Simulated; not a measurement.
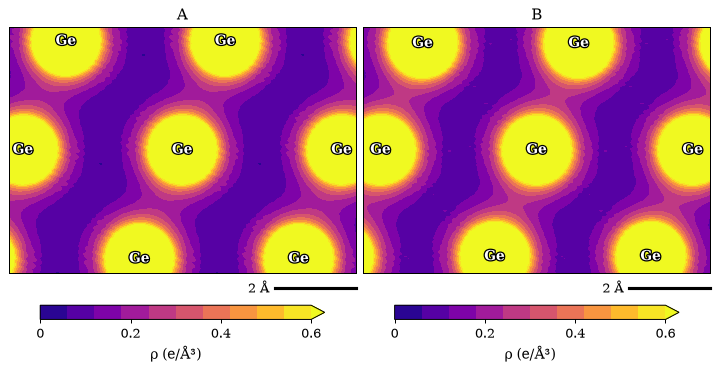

Ge. The valence charge density (pseudo) of two cells that differ in size, on the (001) plane of each (indices in the axes of the calculation cell), at one length scale and on one colour scale: A has 19.4 Å³ an atom and B 18.3.

Computed with Kohn-Sham DFT of a periodic cell, HSE06, built-in PAW.

Core electrons are frozen (PAW), and the valence fields are smoothed inside the atomic spheres.

The larger cell:

```
CELL_PARAMETERS angstrom
-2.51243 2.66842 1.44646
2.51243 -2.66842 1.44646
2.51243 2.66842 -1.44646
ATOMIC_POSITIONS crystal
Ge 0.31406 0.06406 0.25000
Ge 0.68594 0.93594 0.75000
```

The smaller cell: a = 3.861 Å, b = 3.861 Å, c = 3.861 Å, α = 100.77°, β = 94.74°, γ = 136.93°.

> What does the compression do to the bonding and the properties?

From the larger cell to the smaller, one Ge–Ge contact goes from 2.89 to 2.84 Å, and the density at its midpoint from 0.23 to 0.25 e/Å³; the pressure goes from −2.2 to 2.4 GPa.

Cost: of two timed runs behind this (HSE06 single point; inputs of 2 atoms), the shorter took 18 s of wall time and the longer 20 s, on one NVIDIA H100 GPU, with 2 threads of AMD EPYC 7R13 (Zen 3). The hosts were shared, so the times are rough. The program was a development build.
